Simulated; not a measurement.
```
Si F H
1.0
     3.82489    0.00000    0.00000
    -1.91244    3.31245    0.00000
     0.00000    0.00000   26.67113
Si F H
6 1 1
Direct
  0.66667 0.33333 0.31870
  0.33333 0.66667 0.34857
  0.33333 0.66667 0.43726
  0.66787 0.33349 0.46582
  0.69774 0.33045 0.55555
  0.36491 0.66384 0.58090
  0.06696 0.01200 0.67652
  0.78609 0.86870 0.67051
```

Relaxed with some atoms or directions held in place (force components of up to 0.6 eV/Å remain).

The calculation used an electronic-structure code, DFT PBEsol, scalar-relativistic, plane waves, PAW.

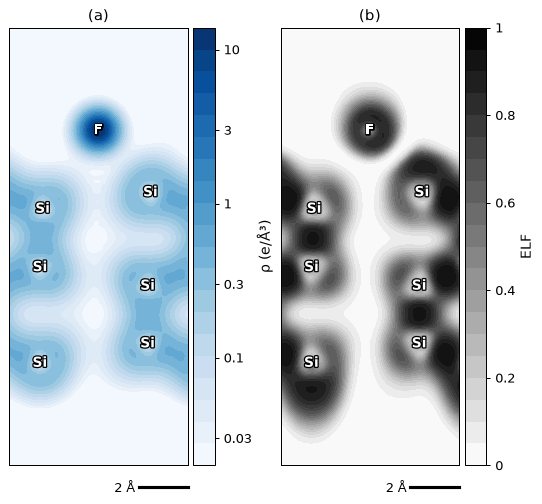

Si6HF (slab). (a) valence electron density; (b) ELF on the (110) plane of the calculation cell, a cut from vacuum to vacuum.

The density is the valence pseudo-density of a PAW calculation; it isn't the true density close to the nuclei.

What do the fields say about this system?

- The plane passes through Si and F nuclei.
- Si–Si (2.37 Å): ρ is about 0.52 e/Å³ halfway; the ELF peaks at about 0.95 between the atoms.
- The density dies away to nearly zero in the vacuum.
- The ELF also peaks beside F, away from the bonds: lone-pair regions.

Metal or insulator at this level of theory?

It is gapless in this calculation (a metal or semimetal).

Timing: the PBEsol relaxation behind this (8 atoms in its input) needed 17 min of wall time on 2 threads of Intel Xeon at 2.5 GHz (Skylake/Cascade Lake), with a peak memory of 0.72 GiB. Command: `dft run input.yaml --threads 2 --pin off --max-ram 5120MiB --backend cpu --events-out ev --progress --plain --runs-dir out`. The host was shared with other jobs. The program was a development build.
